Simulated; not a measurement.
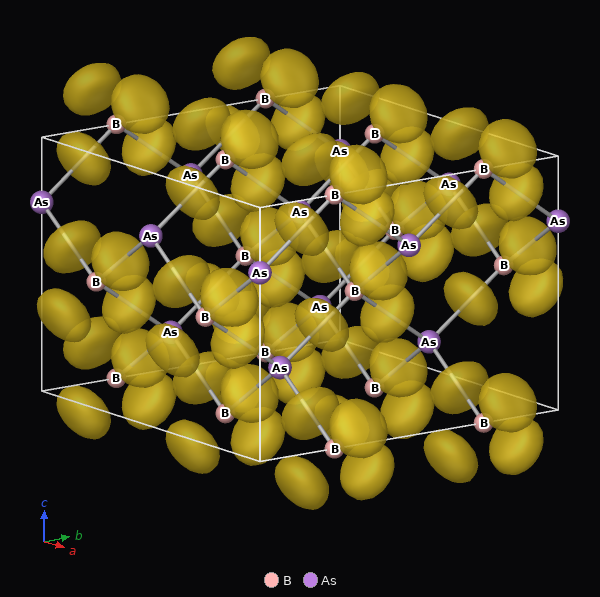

Figure 1: BAs. Isosurface of the electron localisation function at 0.75 (yellow), seen at an oblique angle. Core shells and regions of very low density are left out. Sticks mark near contacts.

Space group Cmm2; changed on purpose from its base cell (atom 5 (As) moved +0.030 A along Cartesian [0 1 0]); not relaxed (largest force 0.6 eV/Å).

Computed with an electronic-structure code, DFT PBE, scalar-relativistic, plane waves, PAW.

Core electrons are frozen (PAW), and the valence fields are smoothed inside the atomic spheres.

> Describe the localisation domains.

The surface consists of 32 regions between bonded As–B atoms (shared pairs), counted in one cell of 16 atoms. Any copies at cell faces, edges or corners count once. Along the contacts the grid gives the following. B–As (2.07 Å): the ELF peaks at about 0.90 between the atoms (localised, covalent bonding).

> Does the calculation give a band gap?

It is gapped, with a Kohn–Sham gap of 1.2 eV at the computed k-points, an upper bound to the gap of this method.

Timing: the PBE single point behind this (8 atoms in its input) took 13 s of wall time on one thread of Intel Xeon 6975P-C (Granite Rapids), with a peak memory of 0.49 GiB. The host was shared, and the program was a development build.
